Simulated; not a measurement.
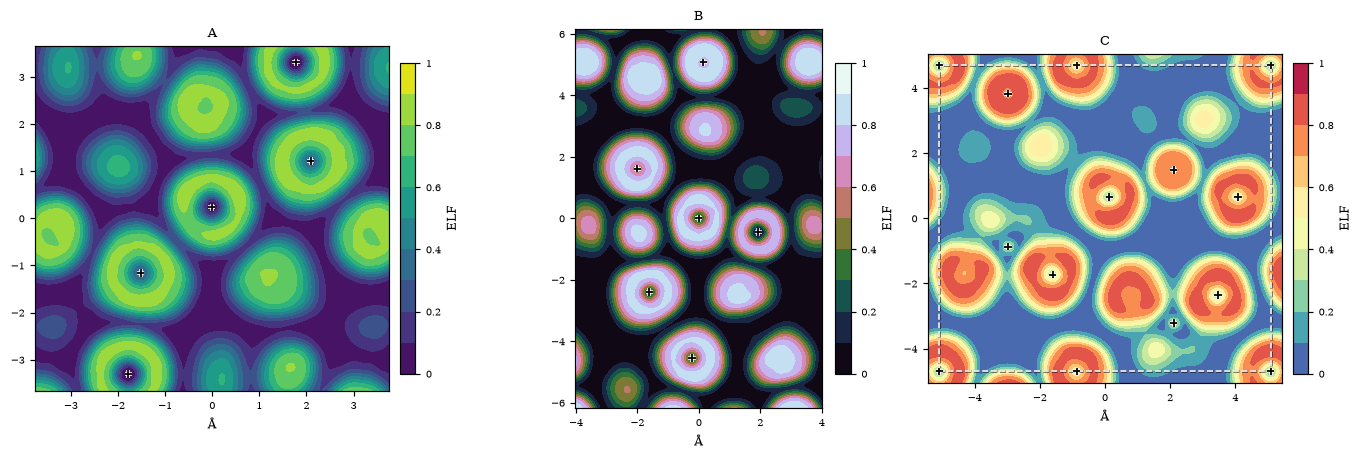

The ELF of 3 systems, each on a plane through atoms (crosses mark nuclei in the plane).

Level of theory: DFT PBE, scalar-relativistic, plane waves, PAW.

System 1: Hf₇TaO₁₆ (cell charge +1, with a compensating background) (cell with a defect), the (110) plane of the calculation cell. 

```
CELL_PARAMETERS angstrom
-4.26780 0.00000 -5.27153
5.16092 5.21212 -0.00536
5.16092 -5.21212 -0.00536
ATOMIC_POSITIONS crystal
Ta 0.28872 0.00624 0.55520
Hf 0.29170 0.51167 0.05450
Hf 0.21301 0.44309 0.48868
Hf 0.20630 0.94521 0.98879
Hf 0.70920 0.48879 0.94573
Hf 0.71069 0.98878 0.44744
Hf 0.79065 0.05425 0.01097
Hf 0.78846 0.55132 0.51193
O 0.03601 0.10311 0.37304
O 0.02441 0.60921 0.86586
O 0.46452 0.12840 0.87642
O 0.47855 0.63588 0.39427
O 0.97346 0.38760 0.13625
O 0.98139 0.89265 0.63317
O 0.52092 0.35772 0.60602
O 0.52632 0.87536 0.11512
O 0.63976 0.02265 0.69094
O 0.64954 0.51944 0.19481
O 0.84960 0.80626 0.97645
O 0.85482 0.30617 0.47695
O 0.35406 0.48512 0.80551
O 0.34538 0.98185 0.31448
O 0.15666 0.70547 0.52137
O 0.14586 0.19377 0.01612
```

System 2: Zr₇O₁₆ (cell charge −1, with a compensating background) (cell with a defect), the (010) plane of the calculation cell. Spin-polarised.

System 3: Hf₅VSi₆O₂₄ (cell charge +1, with a compensating background) (cell with a defect), the (110) plane of the calculation cell. The program warned that a starting moment wasn't kept; spin-polarised, but the moments vanished.

```xyz
36
Lattice="0.0000 -6.6449 0.0000 6.6449 0.0000 0.0000 -3.3225 3.3225 9.0224" Properties=species:S:1:pos:R:3 pbc="T T T"
V     0.0000    0.0000    0.0000
Hf    3.3224   -3.3224    3.0092
Hf    0.0000    0.0000    6.0132
Hf    0.0000   -3.3225    1.4885
Hf    3.3225    0.0000    4.5112
Hf    0.0000   -3.3225    7.5339
Si    3.3224    0.0000    1.5086
Si    0.0000   -3.3225    4.5112
Si    3.3225    0.0000    7.5138
Si    0.0000    0.0000    2.9602
Si    3.3225   -3.3225    6.0623
Si    3.3225   -3.3225    0.0000
O     0.0000   -1.2307    7.9391
O     0.0000   -1.1727    1.7901
O     3.3225   -4.5440    4.9701
O     4.5864    0.0000    0.4107
O     1.2141   -3.3224    3.4061
O    -2.0926    0.0000    6.4338
O     2.0585    0.0000    0.4107
O    -1.2141   -3.3224    3.4061
O     2.0926    0.0000    6.4338
O     0.0000   -5.4723    1.7901
O     3.3225   -2.1009    4.9701
O     0.0000    1.2307    7.9391
O     2.0918   -3.3225    1.0833
O    -1.2215    0.0000    4.0523
O     2.1498   -3.3224    7.2323
O     3.3224   -5.4151    2.5886
O     0.0000   -2.1083    5.6164
O     3.3225    1.2640    8.6117
O     3.3224   -1.2298    2.5886
O     0.0000   -4.5366    5.6164
O     3.3225   -1.2640    8.6117
O     1.2215    0.0000    4.0523
O    -2.1499   -3.3224    7.2323
O     4.5532   -3.3225    1.0833
```

> Which map belongs to which system?

Panel A is system 2, Zr₇O₁₆: the plane holds Zr and O. Zr–O (2.06 Å): the ELF peaks at about 0.80 in the valence shell of O, 0.6 Å from its nucleus, and drops to about 0.25 between the two atoms: no localised pair shows between them. Panel B is system 1, Hf₇TaO₁₆: the plane holds Ta, Hf and O. Ta–O (1.99 Å): the ELF peaks at about 0.85 in the valence shell of O, 0.6 Å from its nucleus, and drops to about 0.25 between the two atoms (no localised pair shows between them). Panel C is system 3, Hf₅VSi₆O₂₄: the plane holds V, Hf, Si and O. Si–O (1.64 Å): the ELF peaks at about 0.85 between the atoms, as expected for a shared but strongly polarised pair.

Timing: 3 timed runs behind this (PBE relaxation; inputs of 23 to 36 atoms) took 33 s to 1.8 min of wall time each, on 8 threads of Arm Neoverse V1 or Arm Neoverse V2. Launch command: `dft run input.yaml --threads 8 --pin off --max-ram 16384MiB --backend cpu --events-out ev --progress --plain --runs-dir out`. The hosts were shared, so the times are rough. The program was a development build.
